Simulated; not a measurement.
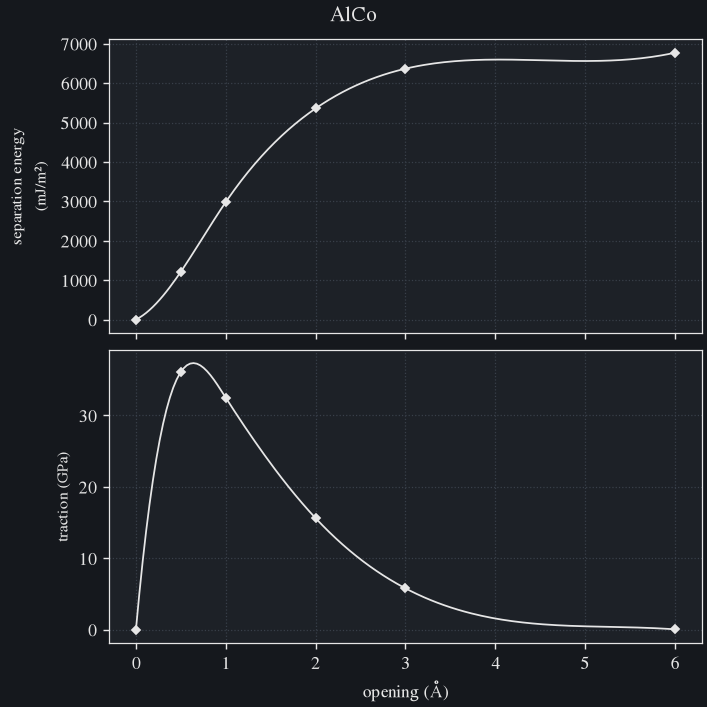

Calculation: rigid opening of a crystal across a plane by lengthening cell vector c along the normal, one cut a cell, unrelaxed, by plane-wave density functional theory with PAW datasets, free energies less that of the undisturbed cell; scalar-relativistic. Level: PBEsol, no spin polarisation.

- wave cutoff: 420 eV
- k mesh: 21×21×7
- occupations: Gaussian
- smearing width: 0.15 eV
- k shift: (0, 0, 0) (mesh steps)
- start: relaxed
- height of the cut: 0 (fraction of cell vector c)

The given structure:
```yaml
crystal:
  lattice:
    - [0.00000, -2.82259, 0.00000]
    - [0.00000, 0.00000, -2.82259]
    - [8.46776, 0.00000, 0.00000]
  atoms:
    - { symbol: Al, position: [0.00000, 0.00000, 0.24998] }
    - { symbol: Al, position: [0.00000, 0.00000, 0.58332] }
    - { symbol: Al, position: [0.00000, 0.00000, 0.91665] }
    - { symbol: Co, position: [0.50000, 0.50000, 0.08332] }
    - { symbol: Co, position: [0.50000, 0.50000, 0.41665] }
    - { symbol: Co, position: [0.50000, 0.50000, 0.74998] }
```

**Figure.** Separation energy and traction against opening for AlCo, space group Pm-3m (No. 221).

The separation energy rises from 0.0 mJ/m² at opening 0.0 Å to 6771.8 mJ/m² at 6.0 Å. The traction goes from −0.04 GPa at opening 0.0 Å to 0.04 GPa at 6.0 Å, not monotonically, with a high of 36.10 GPa at 0.5 Å. The greatest sampled traction is 36.1 GPa. The opening at greatest traction is 0.5 Å. The spacing at cut is 1.41 Å.

Limits of the calculation: no spin polarisation, a magnetic state may lie lower.

Cost: 6 of the runs behind this (PBEsol single point; inputs of 6 atoms) took 28 s to 1.8 min of wall time each (median 61 s), on 2 threads of Arm Neoverse N1. Launch command: `dft run input.yaml --threads 2 --pin off --max-ram 5120MiB --backend cpu --events-out ev --progress --plain --runs-dir out`. The hosts were shared with other jobs. The program was a development build.
